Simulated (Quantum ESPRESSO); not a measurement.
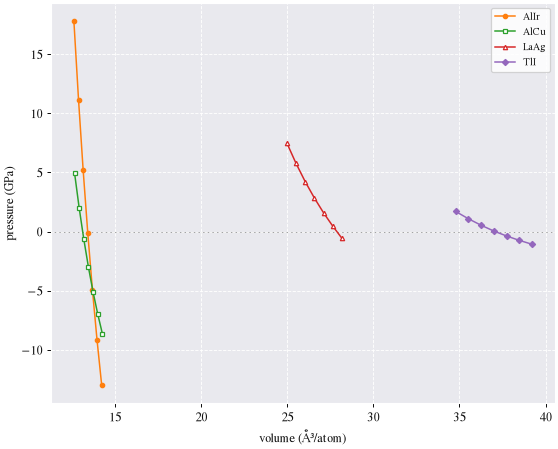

Plotted: pressure against volume, with one curve for each compound, for AlCu, AlIr, LaAg and TlI (all in space group Pm-3m (No. 221)).

Computed with Quantum ESPRESSO 7.5: plane-wave DFT, no spin polarisation; energies at scaled volumes of the given cell, shape and fractions fixed, counted from the fit's minimum, third-order Birch-Murnaghan fit. Level: r2SCAN.

| setting | value |
| --- | --- |
| occupations | Fermi–Dirac |
| smearing width | 0.05 eV |
| potentials | SG15 PBE 1.2 |

Settings that differ: AlIr: density cutoff 4080 eV, wave cutoff 1020 eV, k mesh 7×7×7; AlCu: density cutoff 4790 eV, wave cutoff 1200 eV, k mesh 7×7×7; LaAg: density cutoff 3810 eV, wave cutoff 952 eV, k mesh 5×5×5; TlI: density cutoff 4080 eV, wave cutoff 1020 eV, k mesh 4×4×4.

> Order the curves by fitted equilibrium volume, smallest first.

AlCu 13.136, AlIr 13.423, LaAg 27.880, TlI 37.103 Å³/atom.

> Order the curves by fitted bulk modulus, smallest first.

TlI 22.3, LaAg 53.4, AlCu 125.2, AlIr 252.1 GPa.

Keep in mind: coarse k mesh (LaAg); coarse mesh (AlIr, AlCu); potentials made for another functional; spin-orbit coupling left out, heavy elements (TlI).

The computed values:

AlIr:
| volume (Å³/atom) | pressure (GPa) |
| --- | --- |
| 12.62 | 17.78 |
| 12.89 | 11.15 |
| 13.16 | 5.19 |
| 13.43 | −0.14 |
| 13.70 | −4.91 |
| 13.96 | −9.17 |
| 14.23 | −12.97 |

AlCu:
| volume (Å³/atom) | pressure (GPa) |
| --- | --- |
| 12.66 | 4.96 |
| 12.93 | 1.99 |
| 13.20 | −0.66 |
| 13.47 | −3.02 |
| 13.74 | −5.13 |
| 14.01 | −6.98 |
| 14.27 | −8.64 |

LaAg:
| volume (Å³/atom) | pressure (GPa) |
| --- | --- |
| 24.98 | 7.48 |
| 25.52 | 5.76 |
| 26.05 | 4.22 |
| 26.58 | 2.84 |
| 27.11 | 1.59 |
| 27.64 | 0.47 |
| 28.17 | −0.56 |

TlI:
| volume (Å³/atom) | pressure (GPa) |
| --- | --- |
| 34.77 | 1.71 |
| 35.51 | 1.09 |
| 36.25 | 0.54 |
| 36.99 | 0.05 |
| 37.73 | −0.37 |
| 38.47 | −0.74 |
| 39.21 | −1.07 |

Time and hardware: 4 timed runs behind this (r2SCAN equation of state; inputs of 2 atoms) took 6.2 to 29 min of wall time each, on 2 MPI ranks of various Arm Neoverse and Intel Xeon processors. Launch command: `OMP_NUM_THREADS=1 mpirun -n 2 pw.x -nk 2 -in pw.in > pw.out`. The hosts were shared with other jobs.
